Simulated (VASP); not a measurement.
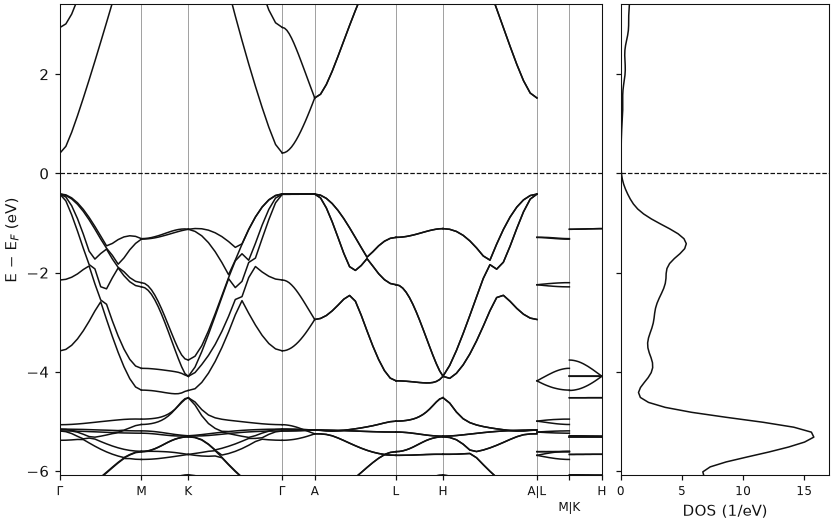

Describe the figure.

Band structure and density of states of ZnO, space group P6_3/mmc (No. 194), 4 atoms in the cell (a = 3.288 Å, c = 7.130 Å (hexagonal axes)). Computed with VASP: PBE, VASP PAW PBE potentials, release 64 (Zn, O), no spin polarisation, no spin-orbit coupling, 10×10×4 k mesh, 520 eV cutoff. Energies are counted from the Fermi level, put mid-gap where there is a gap. The DOS curve is built from the levels of the k mesh with Gaussians 0.55 eV wide, which also blur the band edges; ripples of that width can come from the mesh.

The bands leave a gap. The gap along this path is 0.82 eV and direct: both edges lie at Γ. At A the top valence band lies only 0.01 eV lower. Two bands meet at the valence-band top at Γ: it is doubly degenerate (spin aside). The next level lies only 0.01 eV lower. The direct gaps are 1.94 eV at A and 0.82 eV at Γ. Within the window shown, the tallest peak of the filled states lies 4.9 eV under the valence-band top, at about 16 states per eV and cell.

LDA, GGA and most meta-GGA functionals understate gaps. The usual form of ZnO is wurtzite.

Timing: the PBE band structure behind this (4 atoms in its input) needed 64 s on one MPI rank of Intel Xeon 6975P-C (Granite Rapids). Command: `mpirun -np 1 vasp_std > vasp.out`. The host was shared with other jobs.
